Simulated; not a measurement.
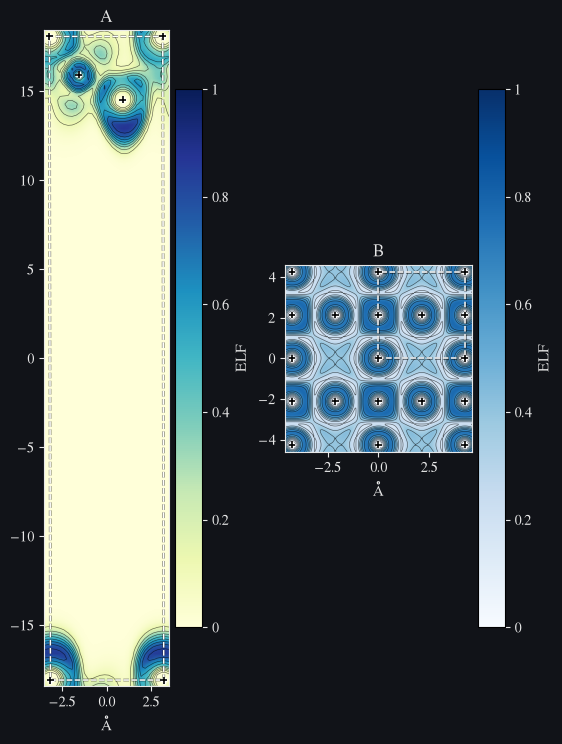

The ELF of 2 systems, each on a plane through atoms (crosses mark nuclei in the plane).

The calculation used an electronic-structure code, DFT PBE, scalar-relativistic, plane waves, PAW.

System 1: Ta4C3, the (100) plane of the conventional cell. Space group Pm-3m; a structure from a database of computed crystals, not necessarily the ambient phase; changed on purpose from its base cell (volume × 0.88); computed pressure about 49 GPa in this cell.

```cif
data_structure
_symmetry_space_group_name_H-M 'P 1'
_symmetry_Int_Tables_number 1
_cell_length_a 4.2541
_cell_length_b 4.2541
_cell_length_c 4.2541
_cell_angle_alpha 90.000
_cell_angle_beta 90.000
_cell_angle_gamma 90.000
_cell_volume 76.99
loop_
_atom_site_label
_atom_site_type_symbol
_atom_site_fract_x
_atom_site_fract_y
_atom_site_fract_z
_atom_site_occupancy
Ta1 Ta 0.00000 0.50000 0.50000 1
Ta2 Ta 0.50000 0.00000 0.50000 1
Ta3 Ta 0.50000 0.50000 0.00000 1
Ta4 Ta 0.00000 0.00000 0.00000 1
C1 C 0.50000 0.00000 0.00000 1
C2 C 0.00000 0.50000 0.00000 1
C3 C 0.00000 0.00000 0.50000 1
```

System 2: Te2Mo, the (010) plane of the conventional cell. Space group P2₁/m; a structure from a database of computed crystals, not necessarily the ambient phase; computed without spin polarisation.

```
Te Mo
1.0
     6.36788    0.00000    0.00266
     0.00000    3.46759    0.00000
    -0.07070    0.00000   36.17176
Te Mo
4 2
Direct
  0.07758 0.75000 0.44280
  0.92242 0.25000 0.55720
  0.56971 0.25000 0.45911
  0.43029 0.75000 0.54089
  0.81932 0.75000 0.50270
  0.18068 0.25000 0.49730
```

> Which map belongs to which system?

Panel A is system 2, Te2Mo: the plane holds Te and Mo. Te–Mo (2.72 Å): the ELF is about 0.45 at the midpoint. Panel B is system 1, Ta4C3: the plane holds Ta and C. Ta–C (2.13 Å): the ELF peaks at about 0.75 in the valence shell of C, 0.6 Å from its nucleus, and drops to about 0.20 between the two atoms.

Cost: of two timed runs behind this (PBE single point; inputs of 6 to 7 atoms), the shorter took 13 s of wall time and the longer 4.7 min, on 2 threads of Arm Neoverse V1 or Intel Xeon at 2.5 GHz (Skylake/Cascade Lake). Launch command: `dft run input.yaml --threads 2 --pin off --max-ram 5120MiB --backend cpu --events-out ev --progress --plain --runs-dir out`. The hosts were shared with other jobs. The program was a development build.
